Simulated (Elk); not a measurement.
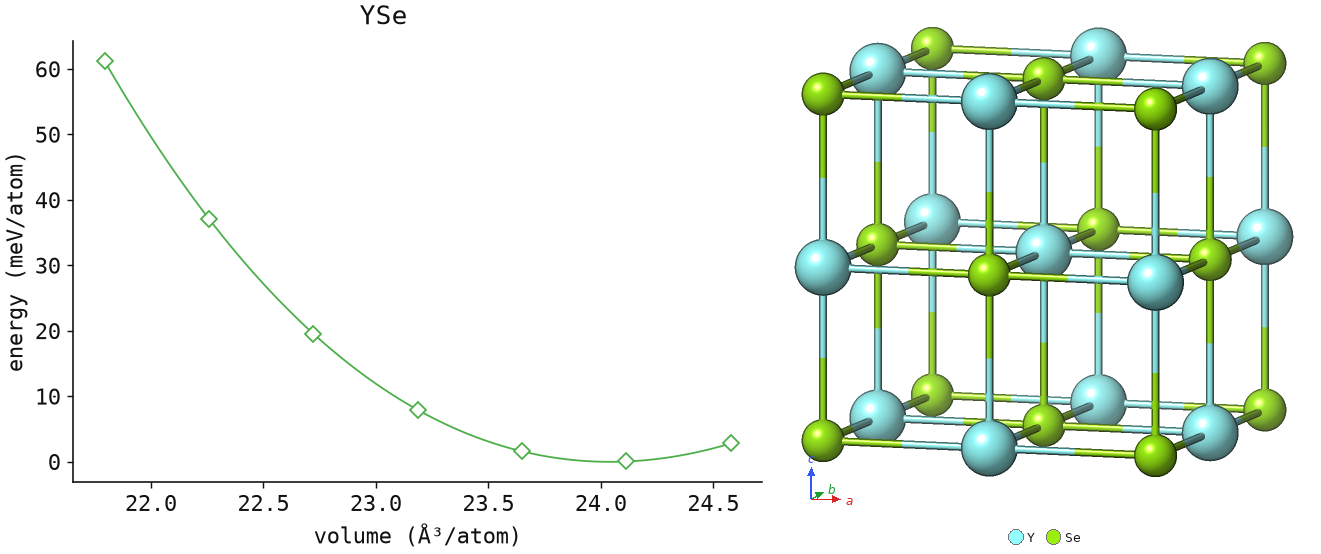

The figure shows the energy against volume for YSe, space group Fm-3m (No. 225). The conventional cell is drawn beside the plot.

Starting cell:
```
Y Se
1.0
     0.00000    2.85150    2.85150
     2.85150    0.00000    2.85150
     2.85150    2.85150    0.00000
Y Se
1 1
Cartesian
  2.8515 2.8515 2.8515
  0.0000 0.0000 0.0000
```

Method: all-electron LAPW DFT, no spin polarisation; energies at scaled volumes of the given cell, shape and fractions fixed, counted from the fit's minimum, third-order Birch-Murnaghan fit (Elk 11.2.3 (patched build)). Level: PBE.

```tsv
setting	value
k mesh	8×8×8
occupations	Fermi–Dirac
smearing width	0.05 eV
potentials	APW+lo converged
program settings	rgkmax 10
```

This calculation gives: equilibrium volume 24.04 Å³/atom and bulk modulus 78.3 GPa.

Now Se is replaced by S on all its sites, which gives YS in the same structure. Predict the effect.

The equilibrium volume falls from 24.04 to 21.16 Å³/atom (−12 %) and the bulk modulus rises from 78.3 to 93.8 GPa (+20 %).

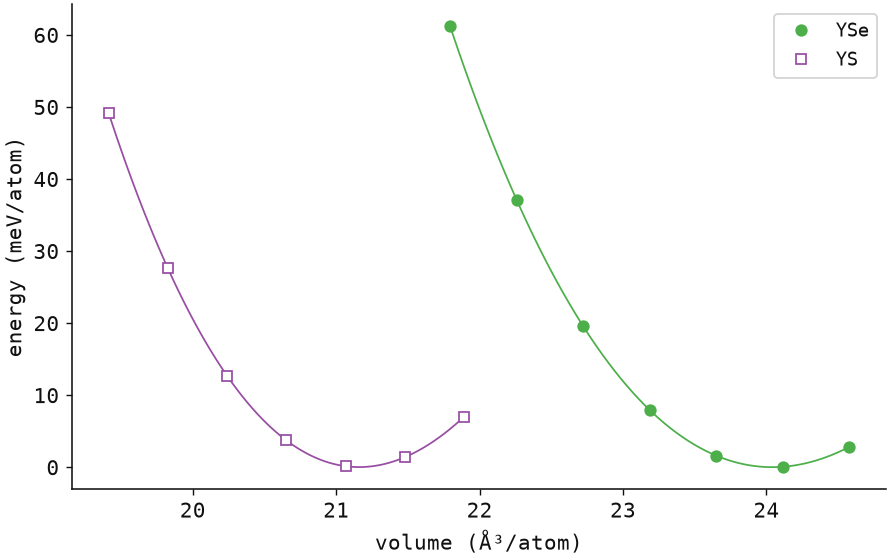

The two results together.

V0 and the bulk modulus come from third-order Birch–Murnaghan fits.

Run times: of two timed runs behind this (PBE single point; inputs of 2 atoms), the shorter needed 2.2 min of wall time and the longer 2.7 min, on 4 threads of Arm Neoverse V1 or Arm Neoverse V2. Launch command: `OMP_NUM_THREADS=4 elk`. The hosts were shared with other jobs.
